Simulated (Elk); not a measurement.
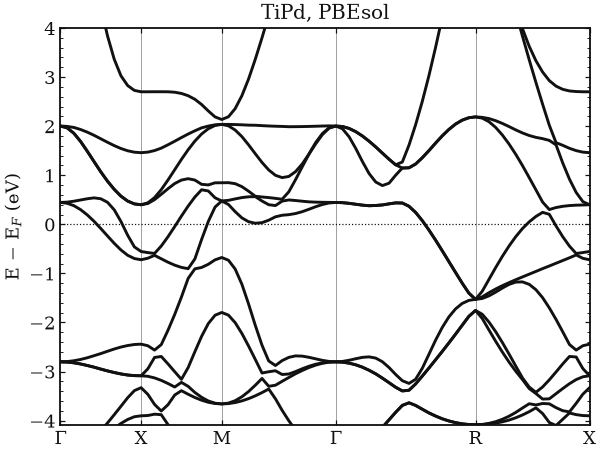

What does this figure show?

Band structure of CsCl-type TiPd, space group Pm-3m (No. 221), 2 atoms in the cell, volume scaled by a factor 1.05 (cubic a = 3.232 Å). Level of theory: PBEsol, all-electron APW+lo, no spin polarisation, no spin-orbit coupling, 8×8×8 k mesh, Fermi-Dirac smearing of 0.05 eV; code Elk. Energies are counted from the Fermi level.

A metal: 2 bands cross the Fermi level along this path. At Γ the nearest levels lie 2.80 eV below and 0.45 eV above the Fermi level.

With so many states at the Fermi level a magnetic or distorted state may lie lower. The k mesh is thin for a metal, so its Fermi level is uncertain.

Cost: the PBEsol band structure behind this (2 atoms in its input) took 18 s on 2 threads of Arm Neoverse V1. Command: `OMP_NUM_THREADS=2 elk`. The host was shared, so the time is rough.
